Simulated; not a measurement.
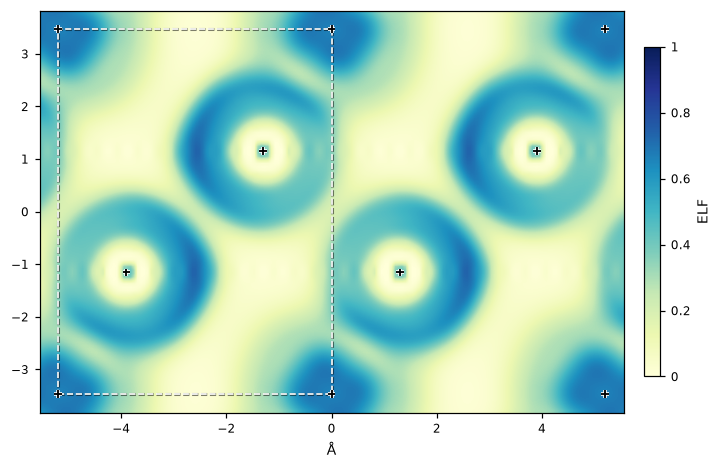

The electron localisation function on a plane through atoms (crosses mark nuclei in the plane).

All numbers below come from Kohn-Sham DFT of a periodic cell, PBE, built-in PAW.

Candidates:
A. Te2Pt, a = 4.01 Å, b = 4.01 Å, c = 5.20 Å, α = 90.00°, β = 90.00°, γ = 120.00°. Space group P-3m1; not relaxed (largest force 1.0 eV/Å); computed pressure about 9 GPa in this cell.
B. PIr2, a = 5.59 Å, b = 5.59 Å, c = 5.59 Å, α = 90.00°, β = 90.00°, γ = 90.00°. Space group Fm-3m.
C. NbP, a = 3.35 Å, b = 3.35 Å, c = 11.48 Å, α = 90.00°, β = 90.00°, γ = 90.00°. Space group I4₁md; a cell that goes back to a database of computed crystals (as listed there, or changed since), not necessarily the ambient phase.

Which candidate gave the map?

Candidate A: Te2Pt on the (110) plane of the conventional cell, which holds Pt and Te. Te–Pt (2.66 Å): the ELF is about 0.50 at the midpoint.

Timing: 3 timed runs behind this (inputs of 3 to 4 atoms) took 5.2 to 5.9 s of wall time each, on 1 to 2 threads of various Arm Neoverse and Intel Xeon processors. The hosts were shared with other jobs. The program was a development build.
